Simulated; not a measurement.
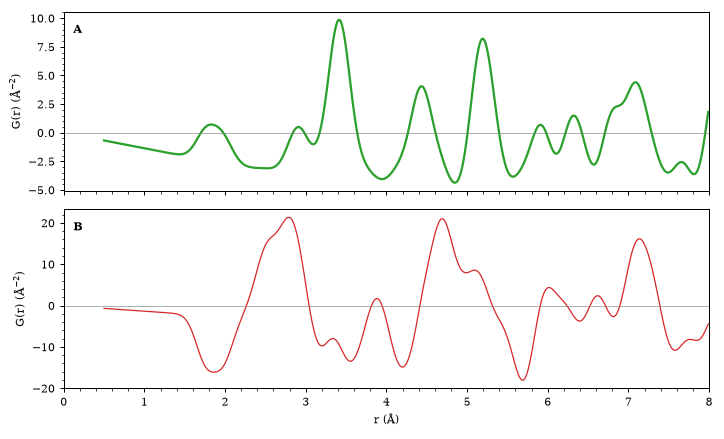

Two calculated pair distribution functions of the same structure of LiMgAlH6, one with X-ray weights (atomic numbers) and one with neutron weights (tabulated coherent scattering lengths, natural isotope mix where the element has one), both with peak width σ = 0.12 Å. It is based on the input geometry of an electronic-structure calculation (not necessarily at equilibrium).

```cif
data_structure
_symmetry_space_group_name_H-M 'P 1'
_symmetry_Int_Tables_number 1
_cell_length_a 8.0805
_cell_length_b 8.0805
_cell_length_c 4.4175
_cell_angle_alpha 90.000
_cell_angle_beta 90.000
_cell_angle_gamma 120.000
_cell_volume 249.80
loop_
_atom_site_label
_atom_site_type_symbol
_atom_site_fract_x
_atom_site_fract_y
_atom_site_fract_z
_atom_site_occupancy
Li1 Li 0.29581 0.29581 0.50000 1
Li2 Li 0.00000 0.70419 0.50000 1
Li3 Li 0.70419 0.00000 0.50000 1
Mg1 Mg 0.63672 0.63672 0.00000 1
Mg2 Mg 0.00000 0.36328 0.00000 1
Mg3 Mg 0.36328 0.00000 0.00000 1
Al1 Al 0.00000 0.00000 0.00000 1
Al2 Al 0.33333 0.66667 0.49685 1
Al3 Al 0.66667 0.33333 0.50315 1
H1 H 0.20920 0.09431 0.77934 1
H2 H 0.88511 0.79080 0.77934 1
H3 H 0.90569 0.11489 0.77934 1
H4 H 0.11489 0.90569 0.22066 1
H5 H 0.79080 0.88511 0.22066 1
H6 H 0.09431 0.20920 0.22066 1
H7 H 0.87399 0.45544 0.72939 1
H8 H 0.58145 0.12601 0.72939 1
H9 H 0.54456 0.41855 0.72939 1
H10 H 0.41855 0.54456 0.27061 1
H11 H 0.12601 0.58145 0.27061 1
H12 H 0.45544 0.87399 0.27061 1
H13 H 0.54130 0.76394 0.72364 1
H14 H 0.22264 0.45870 0.72364 1
H15 H 0.23606 0.77736 0.72364 1
H16 H 0.77736 0.23606 0.27636 1
H17 H 0.45870 0.22264 0.27636 1
H18 H 0.76394 0.54130 0.27636 1
```

Question: Which curve is the neutron PDF?

Answer: Curve B is the neutron PDF and A the X-ray PDF. The weight that changes most is that of H–H (first at 2.35 Å): 0.03 for X-rays, 2.09 for neutrons. The scattering length of Li and H is negative, so pairs with the other elements point downwards in the neutron curve.

Question: Give the weight with which each partial g(r) enters the total (Faber–Ziman weights, summing to 1).

Answer:
```json
{"pair": "Li–Li", "X-ray": "0.01", "neutron": "0.02"}
{"pair": "Li–Mg", "X-ray": "0.06", "neutron": "-0.08"}
{"pair": "Li–Al", "X-ray": "0.07", "neutron": "-0.05"}
{"pair": "Li–H", "X-ray": "0.03", "neutron": "0.35"}
{"pair": "Mg–Mg", "X-ray": "0.12", "neutron": "0.12"}
{"pair": "Mg–Al", "X-ray": "0.27", "neutron": "0.15"}
{"pair": "Mg–H", "X-ray": "0.12", "neutron": "-1.00"}
{"pair": "Al–Al", "X-ray": "0.15", "neutron": "0.05"}
{"pair": "Al–H", "X-ray": "0.13", "neutron": "-0.64"}
{"pair": "H–H", "X-ray": "0.03", "neutron": "2.09"}
```

Scattering lengths used: Li -1.90 fm, Mg 5.38 fm, Al 3.45 fm, H -3.74 fm.

The PBE dynamics run behind this (27 atoms in its input) took 10 min of wall time on one thread of Arm Neoverse V1. Command: `dft run input.yaml --threads 1 --pin off --max-ram 3072MiB --backend cpu --events-out ev --progress --plain --runs-dir out`. The host was shared, and the program was a development build.
